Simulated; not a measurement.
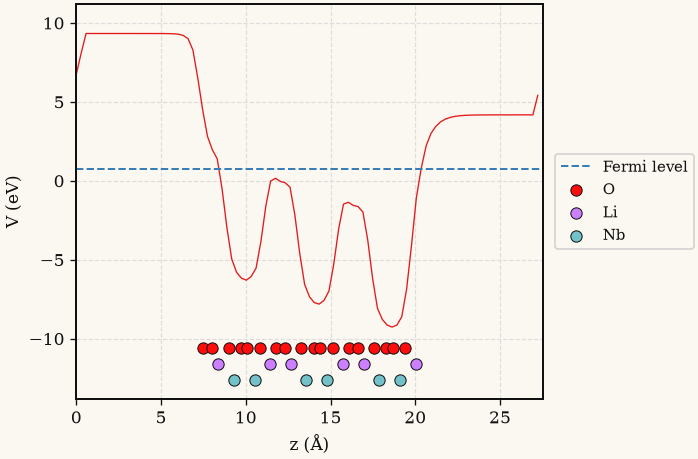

Plane-averaged electrostatic potential energy of an electron across the slab; circles at the bottom mark the heights of the atoms.

The material is a (101) slab cut from LiNbO$_{3}$ (R-3), unrelaxed, ended by Li above and O below, 30 atoms in the cell; a = 5.20 Å, b = 5.60 Å, c = 27.51 Å, α = 90.00°, β = 90.00°, γ = 117.64°.

Computed with an electronic-structure code: DFT PBEsol, scalar-relativistic, plane waves, PAW, no spin polarisation, 6×6×1 k mesh, Gaussian smearing of 0.05 eV.

What is the work function?

Answer. The work function is 3.40 eV at the right face and 8.56 eV at the left.

Do the two faces differ, and what does that say about the slab's dipole?

Answer. The vacuum level is 5.15 eV higher at the left than at the right, so the slab carries a dipole along its normal; the ramp in the vacuum, at or near the edge of the plot, is the dipole correction that keeps each side flat.

How thick are slab and vacuum?

Answer. The outermost atoms are 12.5 Å apart, which leaves 15.0 Å of vacuum in a cell 27.5 Å high.

The atoms aren't at rest in this cell (largest force 3.4 eV/Å), so the relaxed material can differ.

Timing: the PBEsol single point behind this (30 atoms in its input) took 2.6 min on 4 threads of Arm Neoverse V1, with a peak memory of 2.8 GiB. Launch command: `dft run input.yaml --threads 4 --pin off --max-ram 10240MiB --backend cpu --events-out ev --progress --plain --runs-dir out`. The host was shared, and the program was a development build.
